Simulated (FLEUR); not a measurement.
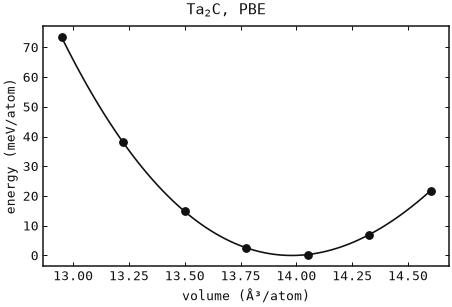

The figure shows the energy against volume for Ta₂C, space group P-3m1 (No. 164).

Cell as given: a = 3.106 Å, b = 3.106 Å, c = 4.946 Å, α = 90.00°, β = 90.00°, γ = 120.00°; 3 atoms.

How it was computed, with FLEUR MaX-R8.1 (later development tree): all-electron LAPW DFT, no spin polarisation; energies at scaled volumes of the given cell, shape and fractions fixed, counted from the fit's minimum, third-order Birch-Murnaghan fit. Level: PBE.

- k mesh: 10×10×6
- occupations: Fermi–Dirac
- smearing width: 0.05 eV
- potentials: all electron
- program settings: basis FLAPW, kmax 4.93 1/bohr

Question: How stiff is the solid, and where is its volume at rest?

Answer: A third-order Birch–Murnaghan fit gives V0 = 13.98 Å³/atom, B0 = 272 GPa and B′ = 4.1.

Note: shape and atomic fractions are frozen while scaling, which makes layered, chain and framework solids too stiff.
